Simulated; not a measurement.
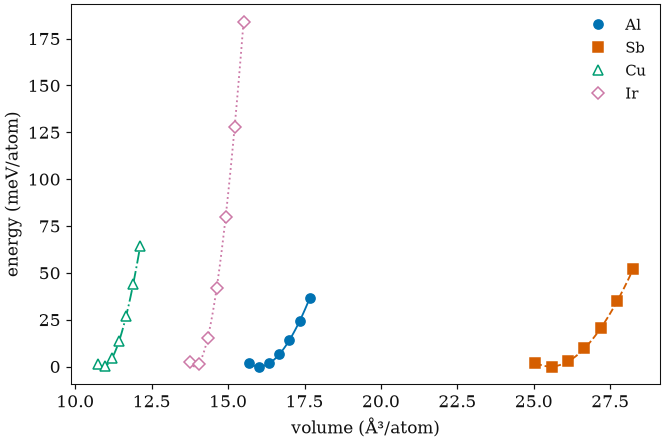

The plot gives the computed energy against volume, with one curve for each element, for Al, Cu, Ir and Sb (all in space group P6_3/mmc (No. 194)).

How it was computed, with an electronic-structure code: all-electron LAPW DFT, no spin polarisation; energies at scaled volumes of the given cell, shape and fractions fixed, counted from the fit's minimum, third-order Birch-Murnaghan fit. Level: LDA.

- occupations: Fermi–Dirac
- smearing width: 0.05 eV
- potentials: all electron LAPW, scalar relativistic

Settings that differ: Al: k mesh 11×11×6; Sb: k mesh 9×9×5; Cu: k mesh 12×12×7; Ir: k mesh 11×11×6.

Order the curves by fitted equilibrium volume, smallest first.

Cu 10.904, Ir 13.908, Al 16.008, Sb 25.540 Å³/atom.

Order the curves by fitted bulk modulus, smallest first.

Sb 68.0, Al 81.3, Cu 186.8, Ir 401.4 GPa.

Caveats: the atomic fractions, and in a volume scan the shape, are frozen while scaling, which makes layered, chain and framework solids too stiff.

Run times: 4 timed runs behind this (LDA equation of state; inputs of 2 atoms) needed 30 s to 3.9 min of wall time each, on one thread of various AMD EPYC and Intel Xeon processors. The hosts were shared, so the times are rough. The program was a development build.
